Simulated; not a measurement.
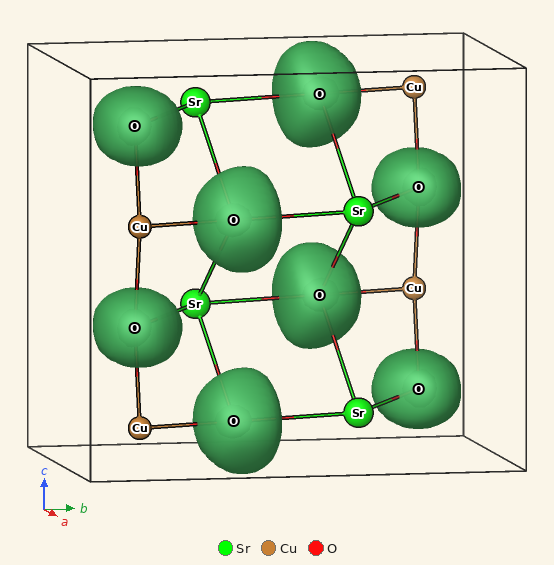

The picture shows: SrCuO2. Isosurface of the electron localisation function at 0.65 (green), seen slightly off an axis. Core shells and regions of very low density are left out. Sticks mark near contacts.

Space group Cmcm; not relaxed (largest force 0.4 eV/Å); computed pressure about −7 GPa in this cell; the program warned that a starting moment wasn't kept; spin-polarised, but the moments vanished.

Computed with an electronic-structure code, DFT LDA, scalar-relativistic, plane waves, PAW.

In a PAW calculation such maps are meaningful between the atoms, not at the nuclei.

What do the ELF domains correspond to?

Answer. At this value the surface marks out eight regions wrapped around O (the valence shell of each), counted in one cell of 16 atoms. Regions shared between cells count once. Along the contacts the grid gives the following. Cu–O (1.89 Å): the ELF peaks at about 0.85 in the valence shell of O, 0.6 Å from its nucleus, and is about 0.25 at the midpoint: no localised pair shows between them. Sr–O (2.51 Å): the ELF is about 0.10 at the midpoint (a closed-shell, largely ionic contact).

Cost: the LDA single point behind this (16 atoms in its input) needed 2.5 min (wall time) on 4 threads of Arm Neoverse N1, with a peak memory of 2 GiB. Launch command: `dft run input.yaml --threads 4 --pin off --max-ram 8192MiB --backend cpu --events-out ev --progress --plain --runs-dir out`. The host was shared, so the time is rough. The program was a development build.
